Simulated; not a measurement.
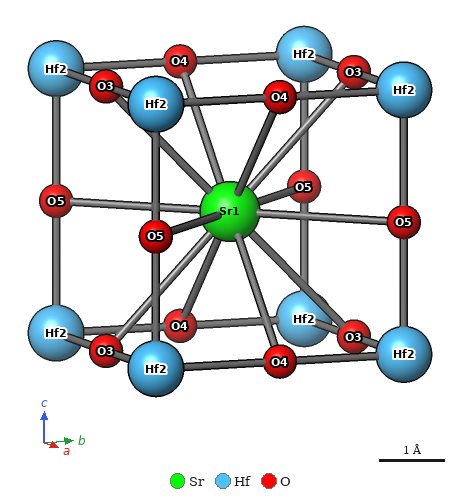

This is a crystal of SrHfO3 (built on the measured structure type) at its r2SCAN-relaxed geometry. A ball-and-stick model of the cell of the calculation, seen slightly off an axis.

Level of theory: DFT, r2SCAN, plane waves, PAW. (plane-wave cutoff 500 eV; k-point mesh 6 × 6 × 6; occupations fixed; no spin polarisation)

Now this is done to it. The cell is strained by −4.9 % along b and none across it (volume −4.9 %). The atoms were relaxed with r2SCAN under that strain, and this is a single point on that geometry.

Question: What does the calculation give for the changed structure?

Answer: Some distances before and after: Hf–O 2.059 → 1.957 to 2.059 Å, O–Sr 2.912 → 2.841 to 2.912 Å. The space group (tolerance 0.01 Å) goes from Pm-3m (No. 221) to P4/mmm (No. 123). It costs 47.0 meV per atom. Pressure: 0.0 GPa before, 10.8 GPa after. The principal stresses (compression positive) are 23.8 GPa along b and 4.3 GPa across it. All forces vanish by symmetry.

Drawn alike, the variant:

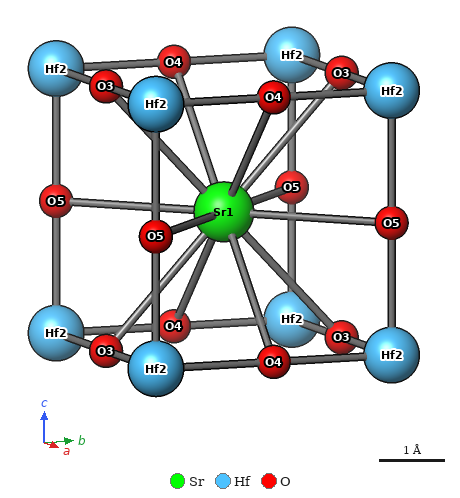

Of two timed runs behind this (r2SCAN single point; inputs of 5 atoms), the shorter took 2.5 s of wall time and the longer 4.1 s, on 4 threads of Arm Neoverse V1. The hosts were shared, so the times are rough. The program was a development build.
